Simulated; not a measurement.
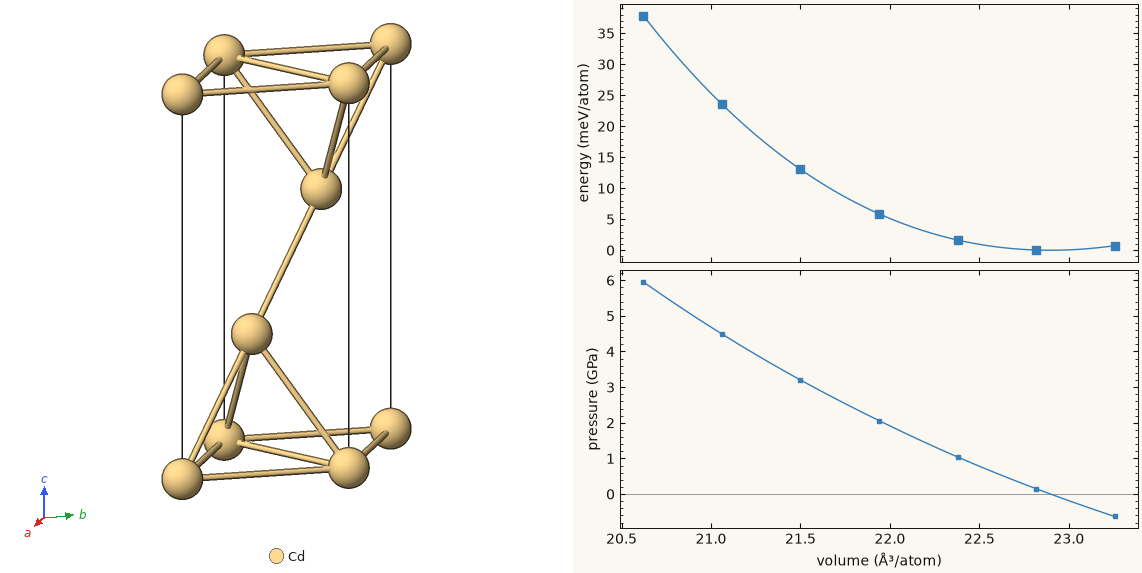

Figure. Energy and pressure against volume for Cd, space group R-3m (No. 166). The conventional cell is drawn beside the plot.

A third-order Birch–Murnaghan fit gives V0 = 22.90 Å³/atom, B0 = 43 GPa and B′ = 5.4. The energy is 37.80 meV/atom at volume 20.62 Å³/atom and 0.73 meV/atom at 23.26 Å³/atom; the lowest computed point is at volume 22.82 Å³/atom (0.04 meV/atom). The pressure falls from 5.95 GPa at volume 20.62 Å³/atom to −0.63 GPa at 23.26 Å³/atom, and changes sign near 22.90 Å³/atom.

Calculation: plane-wave DFT, no spin polarisation; energies at scaled volumes of the given cell, shape and fractions fixed, counted from the fit's minimum, third-order Birch-Murnaghan fit. Level: PBE.

```csv
setting,value
k mesh,10×10×10
occupations,Fermi–Dirac
smearing width,0.05 eV
potentials,built-in PAW
wave cutoff,420 eV
density cutoff,1680 eV
```

Cell as given: a = 3.074 Å, b = 3.074 Å, c = 3.074 Å, α = 63.09°, β = 63.09°, γ = 63.09°; 1 atom.

Keep in mind: the atomic fractions, and in a volume scan the shape, are frozen while scaling, which makes layered, chain and framework solids too stiff.

Timing: a run of the PBE equation of state behind this took 15 s of wall time on one thread of Intel Xeon at 2.3 GHz. The host was shared, so the time is rough. The program was a development build.
